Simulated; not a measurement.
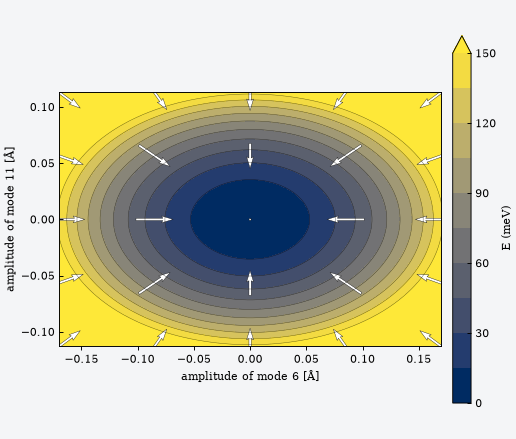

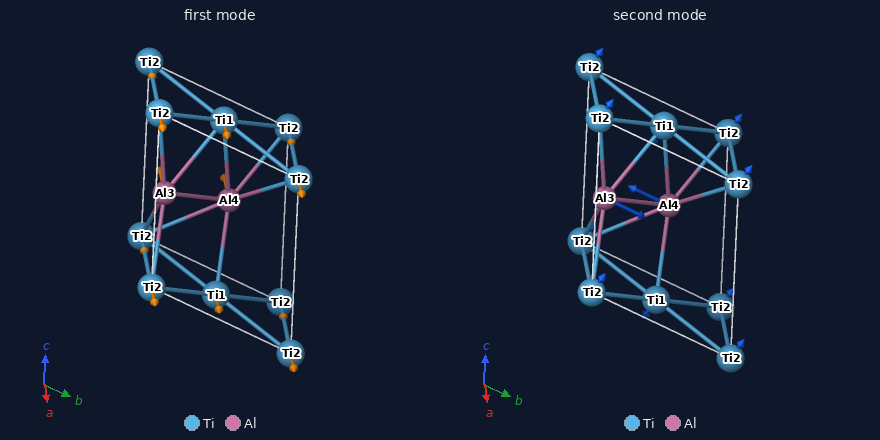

Energy landscape of TiAl (P-6m2, No. 187; 4 atoms in the cell). 
- The energy is mapped over two normal modes frozen in (zone-centre modes of the 4-atom cell of this scan, which folds in the wave vector (0, 1/2, 1/2) of the primitive cell).
- First axis: amplitude of mode 6 (183 cm⁻¹), largest displacement. Second axis: amplitude of mode 11 (315 cm⁻¹), largest displacement.
- Nothing is relaxed (the cell and all other modes fixed).
- The grid has 5 × 5 points; 9 points were computed and 16 follow by symmetry.
- Points are written as (first, second).
- Energies: meV per cell, counted from the lowest grid point.
- Method: DFT LDA, scalar-relativistic, plane waves, PAW. Settings: cutoff 520 eV, k-mesh 16×16×16, gaussian smearing 0.15 eV, no spin polarisation.

In the figure: filled contours, arrows along the force (downhill), their lengths compressed, one colour for all values above the top of the scale. Between grid points the surface is interpolated. The second picture is the structure at the lowest point

What does the map say about the system?

Answer. The lowest grid point is at (0.000 Å, 0.000 Å). No other kind of well shows on this grid. The highest grid point, (−0.170 Å, −0.113 Å), lies 305 meV above the lowest.

The values on the grid:

```csv
"second ↓, first →",−0.170,−0.085,0.000,0.085,0.170
0.113,305,193,154,193,305
0.057,186,75,38,75,186
0.000,147,37,0,37,147
−0.057,186,75,38,75,186
−0.113,305,193,154,193,305
```

Each point was launched as `dft run input.yaml --threads 2 --pin off --max-ram 4096MiB --backend cpu --events-out ev --progress --plain --runs-dir out`. The whole map (9 points run) took 19 min on 2 threads of Arm Neoverse N1, with other jobs on the host.

PAW datasets: the set soft_1.
